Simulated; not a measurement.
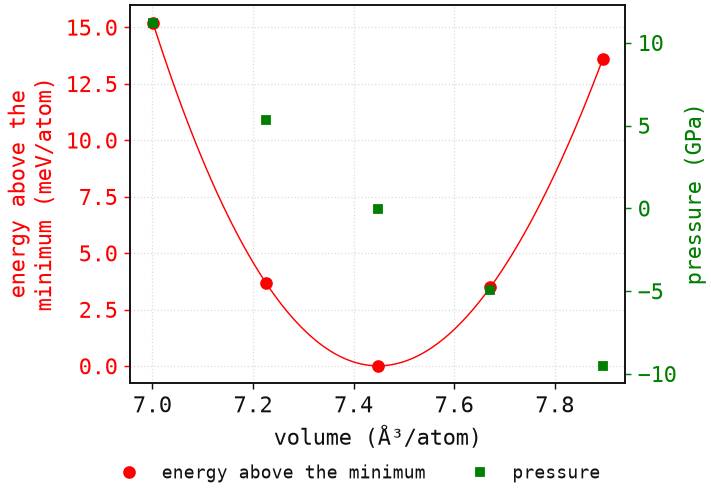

The plot gives the computed energy above the minimum and pressure against volume for B₂O₃, space group Cmc2_1 (No. 36).

Cell as given: a = 4.536 Å, b = 4.536 Å, c = 4.132 Å, α = 90.00°, β = 90.00°, γ = 61.19°; 10 atoms.

Calculation: third-order Birch-Murnaghan fit to density functional energies at scaled volumes of the given relaxed cell, shape and atoms relaxed at each volume (as far as symmetry leaves them free); energies count from the fitted minimum; plane waves with PAW datasets, Γ-centred k mesh. Level: r2SCAN, no spin polarisation.

wave cutoff 500 eV; k mesh 6×6×6; occupations Gaussian; smearing width 0.02 eV.

> Give the fitted equation-of-state parameters.

A third-order Birch–Murnaghan fit gives V0 = 7.45 Å³/atom, B0 = 172 GPa.

> How does the pressure vary with volume?

It falls from 11.22 GPa at volume 7.001 Å³/atom to −9.53 GPa at 7.895 Å³/atom, and changes sign near 7.45 Å³/atom.

Note: pressure derivative unusual.

Wall times with 10 atoms in the input, where recorded: r2SCAN cell relaxation, 88 s; r2SCAN fixed-volume relaxation (4 runs), 90 to 97 s each. They ran on 2 threads of Arm Neoverse V2. This isn't a like-for-like benchmark. The hosts were shared, so the times are rough. The program was a development build.
